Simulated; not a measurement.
**Two runs on ZrO₂**

System: ZrO₂ (P4₂/nmc, 12 atoms in the cell).
Method of the first run: DFT PBE, scalar-relativistic, plane waves, PAW, no spin polarisation.

The structure derives from an entry of the Crystallography Open Database. Text and figures count atoms from 1; the logs count them from 0 in places.

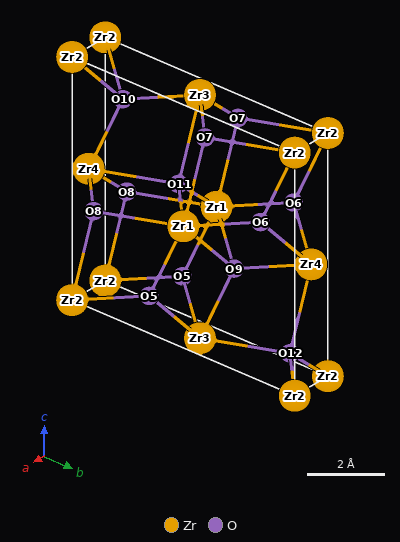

Figure 1. The input geometry (ball-and-stick view of the cell of the calculation, seen slightly off an axis; atoms are numbered from 1 in the order of the input). An atom can appear more than once, as a periodic image.

## Input file, the first run
```yaml
crystal:
  lattice:
    - [-3.6210708598, 0.0, 0.0]
    - [0.0, 3.6210708598, 5.2824584839]
    - [0.0, 3.6210708598, -5.2824584839]
  atoms:
    - { symbol: Zr, position: [1.0, 0.5, 0.5] }
    - { symbol: Zr, position: [1.0, 0.0, 0.0] }
    - { symbol: Zr, position: [0.5, 0.5, 0.0] }
    - { symbol: Zr, position: [0.5, 0.0, 0.5] }
    - { symbol: O, position: [0.0, 0.3463940657, 0.1536059343] }
    - { symbol: O, position: [0.0, 0.8463940657, 0.6536059343] }
    - { symbol: O, position: [1.0, 0.5963940657, 0.9036059343] }
    - { symbol: O, position: [1.0, 0.0963940657, 0.4036059343] }
    - { symbol: O, position: [0.5, 0.6536059343, 0.3463940657] }
    - { symbol: O, position: [0.5, 0.1536059343, 0.8463940657] }
    - { symbol: O, position: [0.5, 0.4036059343, 0.5963940657] }
    - { symbol: O, position: [0.5, 0.9036059343, 0.0963940657] }
basis:
  ecutwfc: 420
kpoints:
  mp_grid: { grid: [6, 4, 4] }
hamiltonian:
  xc: pbe
scf:
  occupations: { method: gaussian, width: 0.05 }
output:
  forces: true
  stress: true
  eigenvalues: true
```

Launched with:
```bash
dft run input.yaml --threads 2 --pin off --max-ram 5120MiB --backend cpu --events-out ev --progress --plain --runs-dir out
```

Hardware: 2 threads of Arm Neoverse V2, 24 GiB of memory available, shared host.

## Output, shortened to warnings, some set-up lines, iterations and results (the first run)
```
Basis set: ecut = 420 eV, 2693 PW (Γ), exchange–correlation on 50×90×90 points (8 copies of the dense FFT grid, shifted against one another)
Symmetry: 16 space group operations
k-points: 28 of 96
Initial density: superposition of atomic densities (neutral atoms: chi_scale 0, normalization atom), corrected by the library's trained network
[...]
SCF iter   1: F=—  HF=-21295.694017 eV  |F-HF|=—  |Δ(HF+E_count)|=         —  Δρ=3.10e-3  dr2=3.03e-3  ethr=1.77e-3  ⟨swp⟩=5.8  Hψ=6469  notcnv=0
SCF iter   2: F=—  HF=-21295.693581 eV  |F-HF|=—  |Δ(HF+E_count)|=   4.35e-4  Δρ=1.60e-3  dr2=8.53e-4  ethr=3.16e-6  ⟨swp⟩=2.0  Hψ=3237  notcnv=0  defer=4
SCF iter   3: F=—  HF=-21295.694147 eV  |F-HF|=—  |Δ(HF+E_count)|=   5.66e-4  Δρ=2.49e-4  dr2=5.20e-5  ethr=8.88e-7  ⟨swp⟩=2.2  Hψ=2614  notcnv=0
SCF iter   4: F=—  HF=-21295.694151 eV  |F-HF|=—  |Δ(HF+E_count)|=   3.78e-6  Δρ=8.79e-5  dr2=7.84e-6  ethr=5.42e-8  ⟨swp⟩=2.0  Hψ=2464  notcnv=0
SCF iter   5: F=—  HF=-21295.694154 eV  |F-HF|=—  |Δ(HF+E_count)|=   3.62e-6  Δρ=2.25e-5  dr2=5.34e-7  ethr=8.17e-9  ⟨swp⟩=2.0  Hψ=2366  notcnv=0
SCF iter   6: F=-21295.694155 eV  HF=-21295.694155 eV  |F-HF|=6.44e-8  |Δ(HF+E_count)|=   6.00e-7  Δρ=8.11e-6  dr2=6.50e-8  ethr=1.04e-10  ⟨swp⟩=5.7  Hψ=6378  notcnv=0
SCF 1 converged in 6 iterations: F = -21295.694155 eV  dr2 = 6.50e-8
SCF converged after 6 iterations
Free energy (F): -21295.694155 eV
Harris-Foulkes:  -21295.694155 eV  (|F-HF|=6.44e-8)
Internal energy: -21295.694155 eV  (E = F + TS)
E sigma→0 (E₀):  -21295.694155 eV
Fermi energy:    12.743966 eV
--- Per-component energies (eV) ---
  E_band       = -325.545622
  E_kinetic    = 2744.732013
  E_local      = -4784.150048  (includes V_loc(G=0)·N_el)
  E_nonlocal   = 686.023526
  E_hartree    = 1578.106194
  E_xc         = -1245.876272
  E_vxc        = -1528.585732  (∫ρ·V_xc dr)
  E_paw        = -13075.330192  (= ΣΔE_a)
  E_vpaw       = -599.803458  (= ΣTr[D̂ρ^β])
  E_aug_tail   = 0.020080  (compensation charges beyond the density's cutoff)
  E_ewald      = -7199.219455
  E_smearing   = -0.000000  (= −TS)
  E_closure    = 0.000000  (closes the sum)
  Σ components = -21295.694155   (vs F -21295.694155, Δ=0.00e0)
--- Forces (eV/Å), atoms counted from 1 ---
  atom   1  Zr    -0.00000000     0.00000000     0.00003181
  atom   2  Zr    -0.00000000     0.00000000     0.00003181
  atom   3  Zr     0.00000000     0.00000000    -0.00003181
  atom   4  Zr     0.00000000     0.00000000    -0.00003181
  atom   5  O     -0.00000000    -0.00000000    -0.00001207
  atom   6  O     -0.00000000    -0.00000000    -0.00001207
  atom   7  O      0.00000000     0.00000000    -0.00003305
  atom   8  O      0.00000000     0.00000000    -0.00003305
  atom   9  O     -0.00000000    -0.00000000     0.00001207
  atom  10  O     -0.00000000    -0.00000000     0.00001207
  atom  11  O      0.00000000     0.00000000     0.00003305
  atom  12  O      0.00000000     0.00000000     0.00003305
  max |Σ_I F_I| component: 5.64e-18 eV/Å
--- Stress (GPa, compression-positive) ---
        0.000455       0.000000       0.000000
        0.000000      -0.000085       0.000000
        0.000000       0.000000       0.019733
  P = ⅓ Tr σ = 0.0067 GPa (0.067 kbar)
```

For the second run the input was changed thus:
```diff
+  xc_grid: 3
+  hubbard: { sites: [{ species: Zr, l: d, u_eff: 6.0 }], double_counting: amf }
```

How does the second run compare with the first run?

The total energies belong to different models, so their difference says nothing on which is more stable or more accurate. The gap on the mesh goes from 4.04 to 4.42 eV. The largest force goes from 0.000 to 0.104 eV/Å. The SCF takes 10 iterations against 6. On the same kind of shared host the second run took about 1.8 times as long. The two runs start from different initial densities, which also moves the count.

## Output, shortened to warnings, some set-up lines, iterations and results (the second run)
```
Basis set: ecut = 420 eV, 2693 PW (Γ), exchange–correlation on 75×135×135 points (27 copies of the dense FFT grid, shifted against one another)
Symmetry: 16 space group operations
k-points: 28 of 96
Initial density: superposition of atomic densities (chi_scale 0.1, normalization cell, long waves of neutral atoms under a Hubbard term (reshape's long-wave potential 0.00 eV rms, cloud 2.41 Å wide))
[...]
SCF iter   1: F=—  HF=-21296.126161 eV  |F-HF|=—  |Δ(HF+E_count)|=         —  Δρ=5.71e-2  dr2=4.16e0  ethr=3.10e-3  ⟨swp⟩=5.5  Hψ=6373  notcnv=0
SCF iter   2: F=—  HF=-21295.875101 eV  |F-HF|=—  |Δ(HF+E_count)|=   2.51e-1  Δρ=3.45e-2  dr2=1.08e0  ethr=3.10e-3  ⟨swp⟩=2.0  Hψ=2822  notcnv=0  defer=118
SCF iter   3: F=—  HF=-21296.000451 eV  |F-HF|=—  |Δ(HF+E_count)|=   1.25e-1  Δρ=1.55e-2  dr2=4.04e-1  ethr=1.13e-3  ⟨swp⟩=2.1  Hψ=2459  notcnv=0  defer=118
SCF iter   4: F=—  HF=-21295.986997 eV  |F-HF|=—  |Δ(HF+E_count)|=   1.35e-2  Δρ=3.65e-3  dr2=1.73e-2  ethr=4.21e-4  ⟨swp⟩=2.0  Hψ=2676  notcnv=0  defer=118
SCF iter   5: F=—  HF=-21295.998890 eV  |F-HF|=—  |Δ(HF+E_count)|=   1.19e-2  Δρ=7.29e-4  dr2=7.78e-4  ethr=1.80e-5  ⟨swp⟩=2.0  Hψ=2443  notcnv=0  defer=118
SCF iter   6: F=—  HF=-21295.999889 eV  |F-HF|=—  |Δ(HF+E_count)|=   9.99e-4  Δρ=1.64e-4  dr2=3.40e-5  ethr=8.11e-7  ⟨swp⟩=2.3  Hψ=2588  notcnv=0  defer=118
SCF iter   7: F=—  HF=-21295.999925 eV  |F-HF|=—  |Δ(HF+E_count)|=   3.62e-5  Δρ=8.09e-5  dr2=7.59e-6  ethr=3.54e-8  ⟨swp⟩=2.0  Hψ=2544  notcnv=0  defer=118
SCF iter   8: F=—  HF=-21295.999925 eV  |F-HF|=—  |Δ(HF+E_count)|=   2.13e-7  Δρ=3.50e-5  dr2=1.34e-6  ethr=7.91e-9  ⟨swp⟩=2.0  Hψ=2458  notcnv=0  defer=118
SCF iter   9: F=—  HF=-21295.999926 eV  |F-HF|=—  |Δ(HF+E_count)|=   5.06e-7  Δρ=1.03e-5  dr2=1.12e-7  ethr=1.39e-9  ⟨swp⟩=2.0  Hψ=2231  notcnv=0  defer=118
SCF iter  10: F=-21295.999926 eV  HF=-21295.999926 eV  |F-HF|=1.63e-9  |Δ(HF+E_count)|=   8.78e-8  Δρ=1.46e-6  dr2=2.31e-9  ethr=1.04e-10  ⟨swp⟩=11.5  Hψ=6857  notcnv=0
SCF 1 converged in 10 iterations: F = -21295.999926 eV  dr2 = 2.31e-9
SCF converged after 10 iterations
Free energy (F): -21295.999926 eV
Harris-Foulkes:  -21295.999926 eV  (|F-HF|=1.63e-9)
Internal energy: -21295.999926 eV  (E = F + TS)
E sigma→0 (E₀):  -21295.999926 eV
Fermi energy:    12.938005 eV
--- Per-component energies (eV) ---
  E_band       = -324.723001
  E_kinetic    = 2745.245005
  E_local      = -4786.148358  (includes V_loc(G=0)·N_el)
  E_nonlocal   = 686.270275
  E_hartree    = 1579.653231
  E_xc         = -1245.929369
  E_vxc        = -1528.654501  (∫ρ·V_xc dr)
  E_hubbard    = -0.376559  (on-site DFT+U / exact-exchange correction)
  E_vhub       = -0.753117  (the Hubbard potential's part of the band-sum identity)
  E_paw        = -13075.514789  (= ΣΔE_a)
  E_vpaw       = -600.009035  (= ΣTr[D̂ρ^β])
  E_aug_tail   = 0.020093  (compensation charges beyond the density's cutoff)
  E_ewald      = -7199.219455
  E_smearing   = -0.000000  (= −TS)
  E_closure    = -0.000000  (closes the sum)
  Σ components = -21295.999926   (vs F -21295.999926, Δ=0.00e0)
DFT+U double counting: amf (around mean field; hamiltonian.hubbard.double_counting)
--- Forces (eV/Å), atoms counted from 1 ---
  atom   1  Zr     0.00000000    -0.00000000     0.00001981
  atom   2  Zr     0.00000000    -0.00000000     0.00001981
  atom   3  Zr     0.00000000     0.00000000    -0.00001981
  atom   4  Zr     0.00000000     0.00000000    -0.00001981
  atom   5  O      0.00000000     0.00000000     0.10403622
  atom   6  O      0.00000000     0.00000000     0.10403622
  atom   7  O     -0.00000000     0.00000000     0.10400504
  atom   8  O     -0.00000000     0.00000000     0.10400504
  atom   9  O     -0.00000000     0.00000000    -0.10403622
  atom  10  O     -0.00000000     0.00000000    -0.10403622
  atom  11  O      0.00000000     0.00000000    -0.10400504
  atom  12  O      0.00000000     0.00000000    -0.10400504
  max |Σ_I F_I| component: 1.39e-17 eV/Å
--- Stress (GPa, compression-positive) ---
        0.025347       0.000000       0.000000
        0.000000       0.025250       0.000000
        0.000000       0.000000      -0.023902
  P = ⅓ Tr σ = 0.0089 GPa (0.089 kbar)
Occupation matrices written to [file]
```

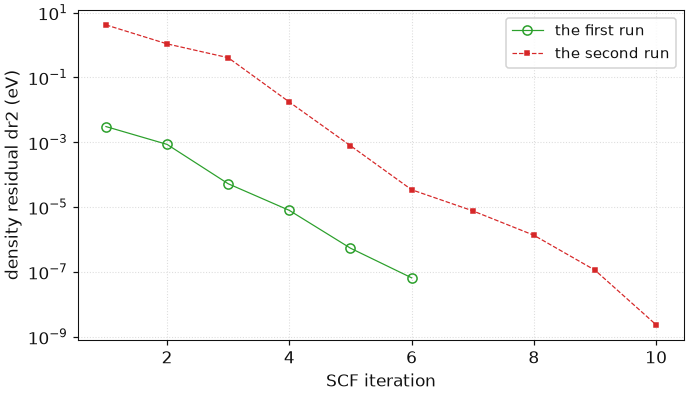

Figure 2. Convergence of the two runs: density residual dr2 against the SCF iteration. The first run takes 6 iterations in all, and the second run takes 10.

## The two runs side by side

```csv
quantity,the first run,the second run
outcome,converged,converged
free energy per atom (eV),−1774.6412,−1774.6667
gap on the mesh (eV),4.04,4.42
pressure (GPa),0.01,0.01
largest force (eV/Å),0.000,0.104
SCF iterations,6,10
irreducible k-points,28,28
plane waves at Γ,2693,2693
wall time (shared host),5 s,8.9 s
```
